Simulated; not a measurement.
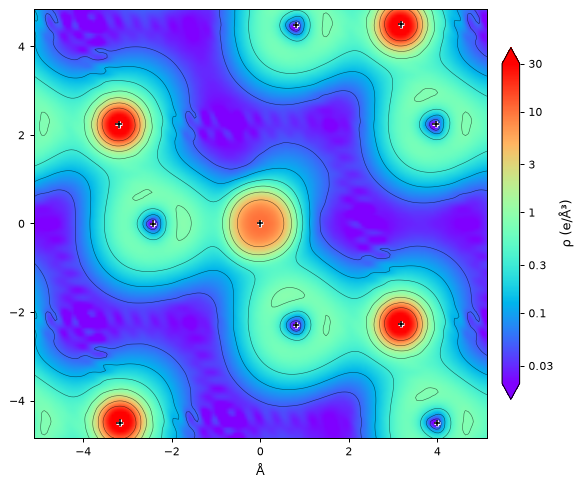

The valence electron density on a plane through atoms (crosses mark nuclei in the plane).

Theory: DFT PBE, scalar-relativistic, plane waves, PAW.

Candidates:
A. GaAs, a = 8.13 Å, b = 8.13 Å, c = 8.13 Å, α = 60.00°, β = 60.00°, γ = 60.00°. Space group F-43m.
B. Na3P, a = 6.85 Å, b = 6.85 Å, c = 6.85 Å, α = 90.00°, β = 90.00°, γ = 90.00°. Space group Fm-3m; a generated structure, not necessarily the stable one; changed on purpose from its base cell (volume × 0.94).
C. TiGa15P16 (cell charge −1, with a compensating background) (cell with a defect), a = 9.54 Å, b = 9.54 Å, c = 9.54 Å, α = 109.47°, β = 109.47°, γ = 109.47°. Spin-polarised.

Q: Which candidate gave the map?

A: Candidate C: TiGa15P16 on the (100) plane of the calculation cell, which holds Ti, Ga and P. Ga–P (2.37 Å): ρ at the midpoint is about 0.52 e/Å³. Ti–P (2.43 Å): ρ at the midpoint is about 0.48 e/Å³.

Time and hardware: 3 timed runs behind this (inputs of 4 to 32 atoms) needed 6 to 50 s of wall time each, on 1 to 8 threads of various Arm Neoverse and Intel Xeon processors. The hosts were shared with other jobs. The program was a development build.
